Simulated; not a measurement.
GeO2, space group P3_121 (No. 152), a = 4.989 Å, b = 4.989 Å, c = 5.653 Å, α = 90.00°, β = 90.00°, γ = 120.00°

```csv
site,Wyckoff,x,y,z
Ge,3a,0.4512,0.0000,0.3333
O,6c,0.3974,0.3022,0.2428
```

Origin: a calculation's input that goes back to an entry of the Crystallography Open Database (an earlier step may have relaxed or displaced it).

> Describe the coordination of Ge.

GeO4: a slightly distorted tetrahedron (coordination number 4, S = 0.12; next best see-saw, S = 8.7). Bonds: 2 × Ge–O 1.74 Å and 2 × Ge–O 1.74 Å. The next neighbour, not counted, lies at 3.15 Å.

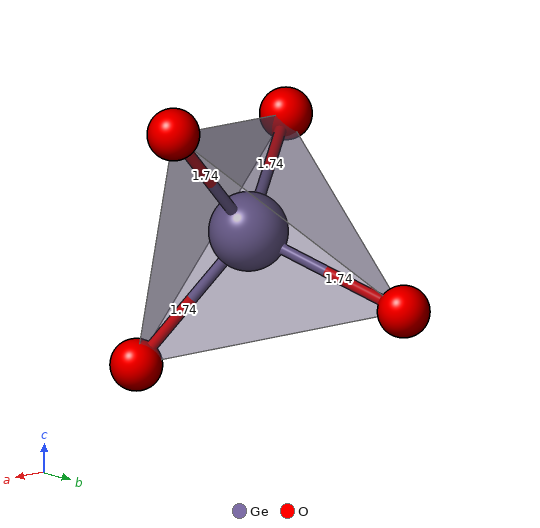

The polyhedron about Ge. Continuous shape measures are computed against ideal polyhedra (0 is ideal; above about 3 the distortion is strong).

Time and hardware: the r2SCAN single point behind this (9 atoms in its input) took 16 s of wall time on 2 threads of Arm Neoverse V1, with a peak memory of 0.66 GiB. The host was shared, and the program was a development build.
